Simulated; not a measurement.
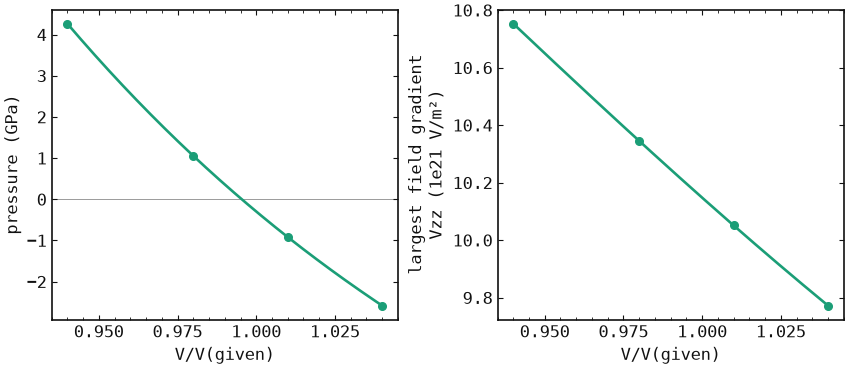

The figure shows the pressure and largest field gradient Vzz against V/V(given) for ScIn₃, space group Pm-3m (No. 221).

Cell as given: a = 4.460 Å, b = 4.460 Å, c = 4.460 Å, α = 90.00°, β = 90.00°, γ = 90.00°; 4 atoms.

Computed with an electronic-structure code: periodic Kohn-Sham DFT of a crystal at fixed atoms, scaled to the stated factor times the given cell; pressure positive in compression. Level: PBEsol.

method frozen-core PAW; relativity scalar; k mesh 8×8×8; occupations Fermi–Dirac; smearing width 0.08 eV; wave cutoff 420 eV; PAW set soft_2.

V(given) is 22.18 Å³/atom.

How does the pressure vary with V/V(given)?

It falls from 4.266 GPa at V/V(given) 0.94 to −2.585 GPa at 1.04, and changes sign near 1.00.

What does the largest field gradient Vzz do across the range?

It falls from 10.753 1e21 V/m² at V/V(given) 0.94 to 9.772 1e21 V/m² at 1.04.

Keep in mind: PAW files made with PBE; field gradient without spin-orbit coupling on heavy atoms; no gap: field gradients move with the k mesh.

Run times: 4 timed runs behind this (inputs of 4 atoms) took 9.6 to 12 s of wall time each, on one thread of Arm Neoverse V1. Launch command: `dft run input.yaml --threads 1 --pin off --max-ram 4096MiB --backend cpu --events-out ev --progress --plain --runs-dir out`. The hosts were shared with other jobs. The program was a development build.
